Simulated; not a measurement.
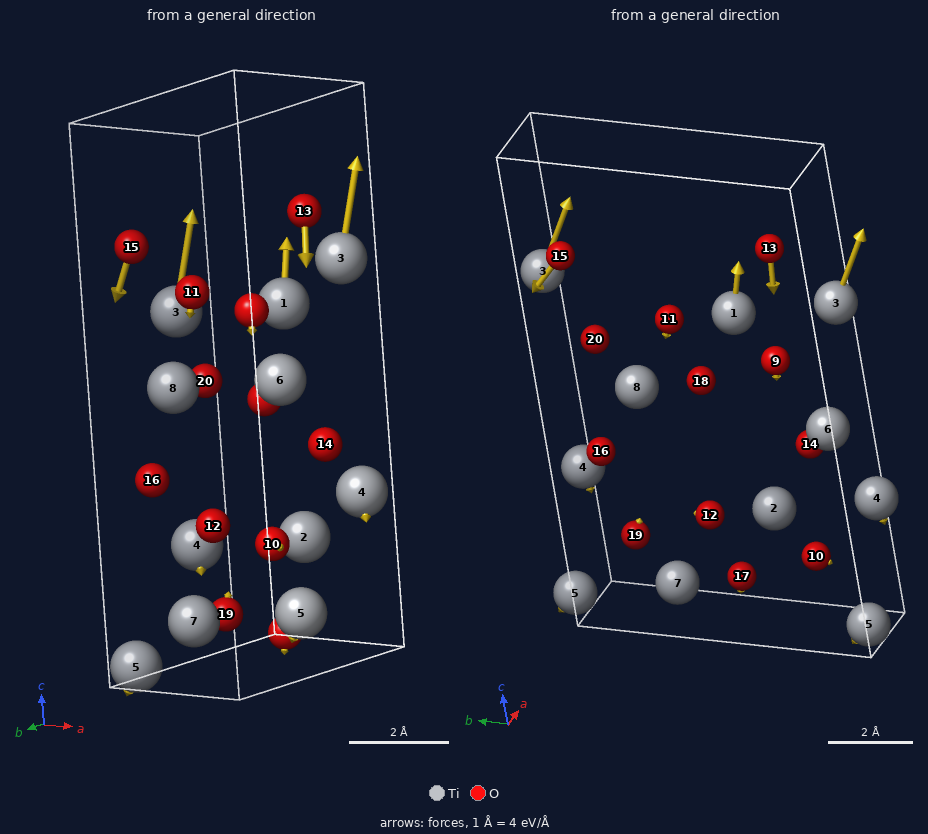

Structure drawing (spheres-only), viewed from two general directions. One simulation cell is framed, with atoms on its boundary repeated. The arrows are the computed forces on the atoms.

System: Ti2O3. The calculation used an electronic-structure code, DFT PBEsol, scalar-relativistic, plane waves, PAW, with an energy cutoff of 420 eV, the zone sampled with 11×5×4 points, Gaussian smearing of 0.03 eV, no spin polarisation.

**Would an optimiser stop at this geometry?**

No. The atoms still feel forces of up to about 6.5 eV/Å, far above a usual threshold of 0.01 to 0.03 eV/Å.

**Which atom has the biggest force on it?**

Ti3, about 6.5 eV/Å.

The model was built from a structure listed in the Materials Project. The crystal was then opened or pressed together across a cut. It was run through an electronic-structure code as a DFT input.

The PBEsol single point behind this (20 atoms in its input) took 35 s of wall time on 2 threads of AMD EPYC 9R45 (Zen 5), with a peak memory of 1.5 GiB. The host was shared with other jobs. The program was a development build.
